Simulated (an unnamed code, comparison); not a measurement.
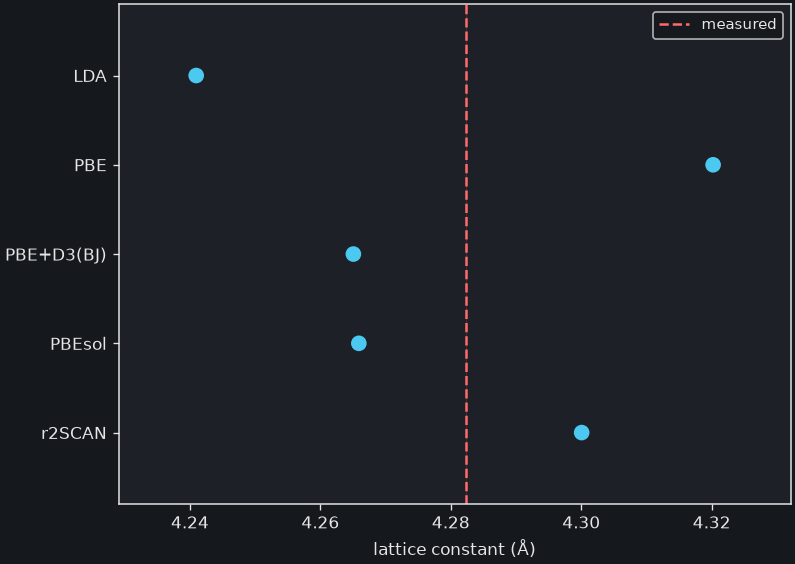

Computed with the unnamed code: density functional and related methods for the ideal system with static nuclei, beside a published experiment.

Lattice constant a (P4/nmm, standard setting) by several levels of theory beside the measured value for LaPt₂Si₂ (CaBe2Ge2-type tetragonal), space group P4/nmm (No. 129).

The measurement: powder X-ray diffraction; arc-melted annealed polycrystal.

Settings: LDA: 420 eV, k mesh 8×8×4, own relaxed cell; PBE: 420 eV, k mesh 8×8×4, own relaxed cell; PBE+D3(BJ): 420 eV, k mesh 8×8×4, own relaxed cell; PBEsol: 420 eV, k mesh 8×8×4, own relaxed cell; r2SCAN: 500 eV, k mesh 8×8×4, own relaxed cell.

The measured value is 4.2824 ± 0.0001 Å. About equally near: PBEsol; PBE+D3(BJ); r2SCAN. From nearest to farthest: PBEsol 4.266 (−0.4 %); PBE+D3(BJ) 4.265 (−0.4 %); r2SCAN 4.300 (+0.4 %); PBE 4.320 (+0.9 %); LDA 4.241 (−1.0 %) (values in Å). The measurement lies within the span of the levels: LDA falls short and PBE overshoots, the usual pattern of over- and underbinding.

Keep in mind: about the measurement: text gives space group P4/mmm, table P4/nmm; about the measurement and the calculation: same cell edge of the same tetragonal phase; measured presumably at room temperature, computed with static nuclei; runs made as convergence tests (coarser mesh, lower cutoff, thinner slab) are left out here.

Notes kept with the whole set of runs made for this paper; some concern runs or levels that aren't shown here:
- Warning in the output of PBE, cutoff lowered to 240 eV probe on 4×4×2, PBE, cutoff lowered to 240 eV prerelax on 6×6×2, PBE, cutoff lowered to 240 eV relax on 8×8×4, PBE, cutoff lowered to 240 eV tightm on 8×8×4: Warning: basis.ecutwfc = 240 eV is below the records' recommended 420 eV, and the density's cutoff is lower with it unless basis.ecutrho_ratio is high enough to keep the records' density cutoff: compare with a run at a higher cutoff
- Cells, moduli and phonons were computed without spin-orbit coupling.
- The levels marked 'coarse k mesh' or 'cutoff lowered' are unconverged on purpose, to show what the saving costs.
- The runs used are flagged as follows: the cutoff lies below the one recommended for the datasets (PBE, cutoff lowered to 240 eV probe on 4×4×2, PBE, cutoff lowered to 240 eV prerelax on 6×6×2, PBE, cutoff lowered to 240 eV relax on 8×8×4, PBE, cutoff lowered to 240 eV tightm on 8×8×4).
- The levels differ in their occupations: smearing of 0.15 eV for PBE, coarse k mesh, PBE, cutoff lowered to 240 eV; smearing of 0.1 eV for LDA, PBE, PBE+D3(BJ), PBEsol, r2SCAN.

Wall time of the runs with 10 atoms in the input, where recorded: PBE single point (3 runs), 2.9 to 6.4 s each on 1 to 4 threads; PBE cell relaxation (8 runs), 19 s to 14 min each on 1 to 4 threads; LDA cell relaxation, 64 s on 4 threads; PBE+D3(BJ) cell relaxation, 72 s on 4 threads; PBEsol cell relaxation, 75 s on 4 threads; r2SCAN cell relaxation, 2.1 min on 4 threads. They ran on Arm Neoverse V1 or Intel Xeon 6975P-C (Granite Rapids). Launch command of the longest: `dft run input.yaml --threads 1 --pin off --max-ram 2560MiB --backend cpu --events-out ev --progress --plain --runs-dir out`. This isn't a like-for-like benchmark. The hosts were shared, and the unnamed code was a development build.
